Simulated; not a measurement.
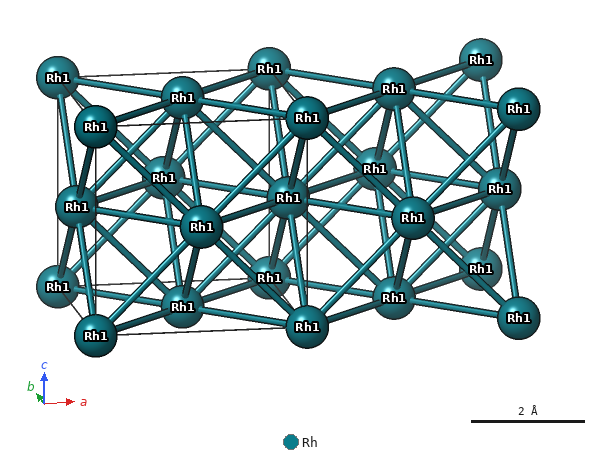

Reference structure: a symmetric starting cell of Rh. The picture is a ball-and-stick view of the conventional cell (4 times the calculation's cell), repeated 2 × 1 × 1 with one cell outlined, seen slightly off an axis. Lengths and directions refer to the drawn axes.

Method: DFT PBEsol, scalar-relativistic, plane waves, PAW. Set-up: plane-wave cutoff 420 eV; k-point mesh 16 × 16 × 16; occupations gaussian; smearing width 0.1 eV; no spin polarisation.

Change: The cell is strained by −0.5 % along b and +5.5 % across it (volume +10.8 %), the atoms keeping their fractional coordinates. No relaxation follows. The starting cell wasn't computed here and needn't be at equilibrium, so pressure and forces aren't due to the change alone.

What is the effect?

Near-neighbour distances before and after: Rh–Rh 2.689 → 2.758 to 2.838 Å. The space group (tolerance 0.01 Å) goes from Fm-3m (No. 225) to I4/mmm (No. 139). The pressure is −25.7 GPa (not all of it need come from the change, since the unchanged cell can be under pressure at this level too). The principal stresses (compression positive) are −18.9 GPa along b and −29.0 GPa across it. All forces vanish by symmetry.

Drawn alike, the variant:

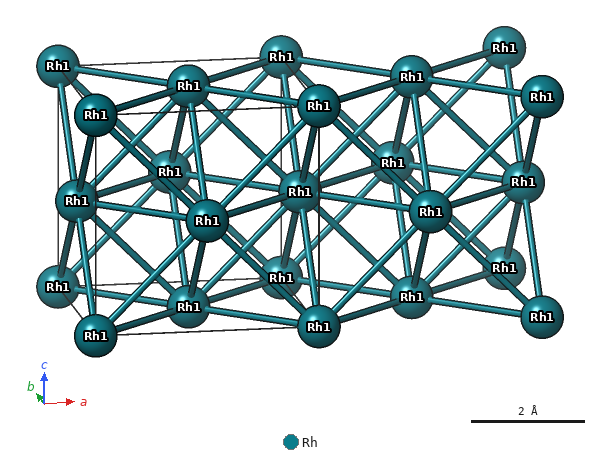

Run time: the PBEsol single point behind this took 3 s (wall time) on one thread (processor not recorded). Command: `dft run input.yaml --threads 1 --pin off --max-ram 1331MiB --backend cpu --events-out ev --progress --plain --runs-dir out`. The program was a development build.
